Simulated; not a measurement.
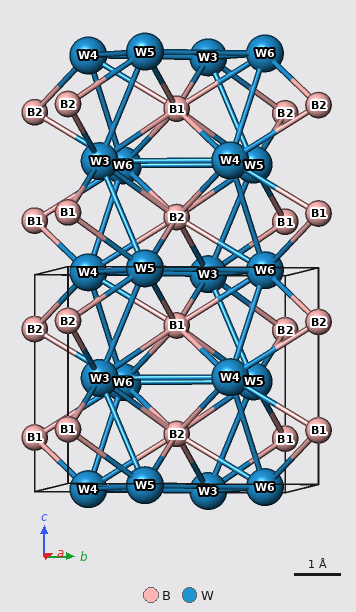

The starting point is crystalline BW2 (set up in I4/mcm). Style: ball-and-stick. Shown: the conventional cell (2 times the calculation's cell), repeated 1 × 1 × 2 with one cell outlined, from a free direction. Lengths and directions refer to the drawn axes.

Method: DFT PBE, scalar-relativistic, plane waves, PAW. Settings: plane-wave cutoff 420 eV; k-point mesh 10 × 10 × 10; occupations gaussian; smearing width 0.1 eV; no spin polarisation.

Change: The volume is changed by +3.0 %. The atoms are relaxed in that cell.

Question: What is the effect?

Answer: Energy change: +10.9 meV per atom. The pressure goes from 0.0 to −9.1 GPa. The drawn cell changes as follows: a = b 5.580 → 5.635 Å (+1.0 %), c 4.790 → 4.838 Å (+1.0 %); the volume changes by +3.0 %. The atoms keep their places relative to the cell (all moves are under 0.005 Å). Near-neighbour distances before and after: W–W 2.685 → 2.715 Å, W–W 2.929 → 2.957 Å, W–W 2.707 → 2.732 Å, B–W 2.392 → 2.416 Å. The space group stays I4/mcm (No. 140).

Wall time of the runs with 6 atoms in the input: PBE fixed-volume relaxation, 15 s on 2 threads of Intel Xeon 6975P-C (Granite Rapids); PBE single point, 52 s on 2 threads of Arm Neoverse V2. Each time covers all that its run computed. The hosts were shared with other jobs. The program was a development build.
